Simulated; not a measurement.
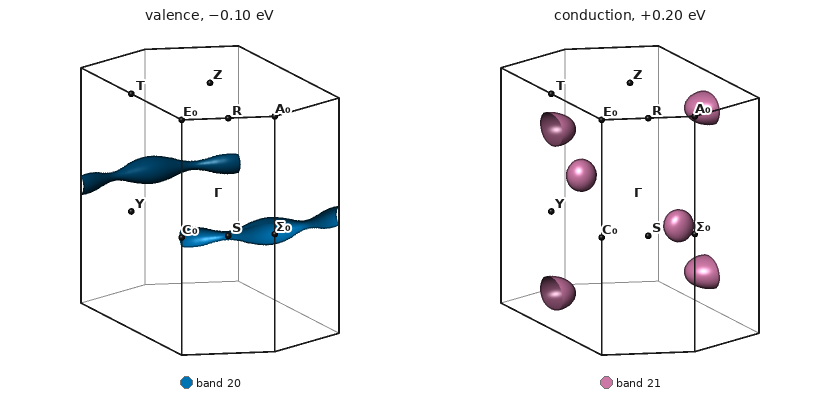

InCl (Cmcm): constant-energy surfaces at both band edges (energies from each edge).

All numbers here come from DFT PBEsol, scalar-relativistic, plane waves, PAW; levels and slopes on a dense k mesh at the converged density. No spin polarisation. The levels come from a k mesh of 20×20×18 points. Cell and positions as given, without relaxation. The cell comes from a database of computed structures, not from a measurement.

Masses come from a second pass at points close to the extrema; at the energies drawn a band may no longer be parabolic.

Q: Is the gap direct or indirect, and how large does the calculation make it?

A: The gap is indirect, 1.04 eV at this level of theory (semilocal functionals give gaps that are too small, and can reorder valleys that lie close).

Q: Give the valleys and their effective masses.

A: Valence band (extrema up to 0.10 eV from the edge): two equivalent maxima on the Σ₀–Γ line, principal masses 0.23, 0.36 and 1.12 mₑ. Band 20 forms the valence edge.
Conduction band (extrema up to 0.20 eV from the edge): two equivalent minima on the T–Y line, principal masses 0.16, 0.37 and 0.37 mₑ; two equivalent minima on the Σ₀–Γ line, 0.11 eV above the edge, principal masses 0.32, 0.35 and 0.41 mₑ. Band 21 forms the conduction edge.

Spin-orbit coupling, left out here, can change the gap, its kind, the place of the band edges and the masses, since the compound holds In.

Time and hardware: the run behind this (4 atoms in its input) took 3 min of wall time on one thread of Arm Neoverse V1, with a peak memory of 1.6 GiB. Command: `dft run input.yaml --threads 1 --pin off --max-ram 3072MiB --backend cpu --events-out ev --progress --plain --runs-dir out`. The host was shared, so the time is rough. The program was a development build.
